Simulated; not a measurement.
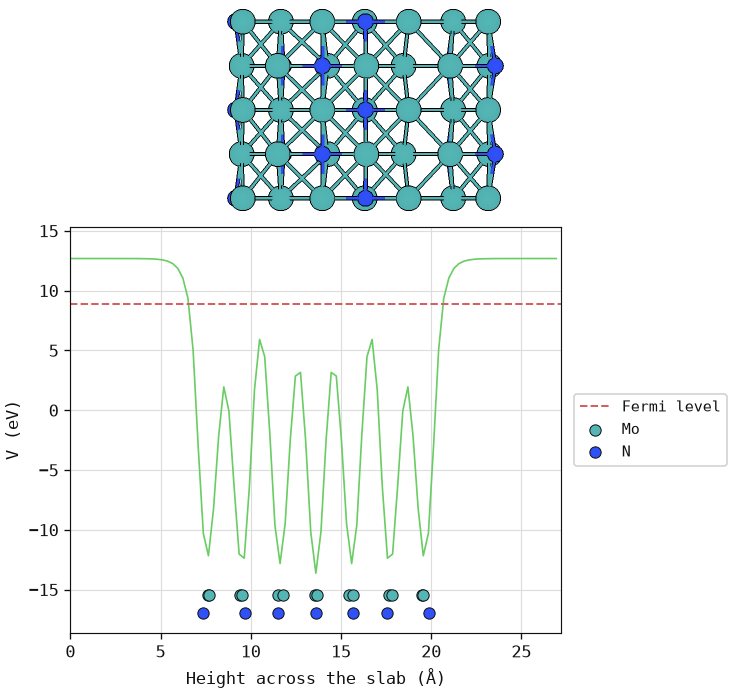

Plane-averaged electrostatic potential energy of an electron across the slab; circles at the bottom mark the heights of the atoms (positions after relaxation). The structure is drawn too.

System: a (001) slab cut from Mo2N (I4_1/amd), ended by Mo₂N planes, 21 atoms in the cell.

Computed with an electronic-structure code: DFT PBE, scalar-relativistic, plane waves, PAW, no spin polarisation, 8×8×1 k mesh, Gaussian smearing of 0.1 eV.

Question: Read off the work function of each face.

Answer: The work function is 3.81 eV, the same on both faces. The two vacuum levels agree, so the slab has no net dipole along its normal.

Question: How thick are slab and vacuum?

Answer: The outermost atoms are 12.5 Å apart, which leaves 14.7 Å of vacuum in a cell 27.2 Å high.

The electron count is odd and the run has no spin polarisation, so a magnetic state may lie lower.

Timing: the PBE relaxation behind this (21 atoms in its input) needed 14 min of wall time on 2 threads of Arm Neoverse V2, with a peak memory of 1.8 GiB. The host was shared, so the time is rough. The program was a development build.
